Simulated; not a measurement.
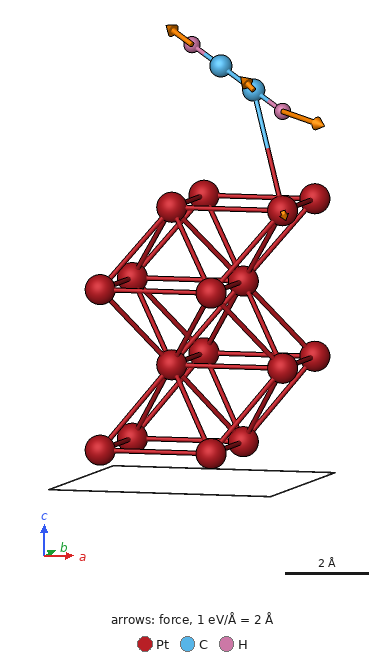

Starting geometry of a slab of composition HPt8C (cut from the Fm-3m phase) with the computed forces as orange arrows. A ball-and-stick model of the cell of the calculation, outlined in the plane, without the vacuum (origin shifted), seen slightly off an axis.

Case: 1 C2H2 a cell, tilted, over a top Pt site. The slab is the (1 0 0) face of Pt with C2H2 on it. 8 atoms are held fixed.

Level of theory: DFT PBE, scalar-relativistic, plane waves, PAW. Settings: plane-wave cutoff 420 eV; k-point mesh 4 × 4 × 1; occupations gaussian; smearing width 0.1 eV; no spin polarisation; dipole correction; atoms relaxed in a fixed cell; force threshold 0.04 eV/Å; at most 100 steps.

What follows when this structure is relaxed?

It isn't relaxed: the largest force vector, on an H atom, is 0.73 eV/Å. The final displacements have little in common with the starting forces (cosine between the two patterns −0.11). The largest move is that of an H atom, 1.89 Å at 55° to the normal (−c side). By element the largest moves are H 1.89 Å, C 1.82 Å, Pt 0.30 Å. The cell stays as it was. Some distances before and after: C–Pt 3.962 → 2.082 Å, C–Pt 3.034 → 2.080 Å, Pt–Pt 2.755 → 2.960 Å, Pt–Pt 2.755 → 2.935 Å. New bonds form: C–Pt (3.96 → 2.08 Å). Bond angles that change, for instance: C–C–H 180.0° → 154.0°. The energy falls by 1.016 eV per cell of the calculation in 21 accepted moves (22 points after the start). The largest force component goes from 0.64 to 0.024 eV/Å. The line search rejected the trial step at point 16 of the run, counted from 0. Cost: 16 min on 4 threads of Intel(R) Xeon(R) Platinum 8259CL CPU @ 2.50GHz (Skylake/Cascade Lake), with other jobs on the host, peak memory 3.2 GiB.

Limits of the set-up: the periodic images lie only 5.6 Å apart, so the values are limited by the cell's size.
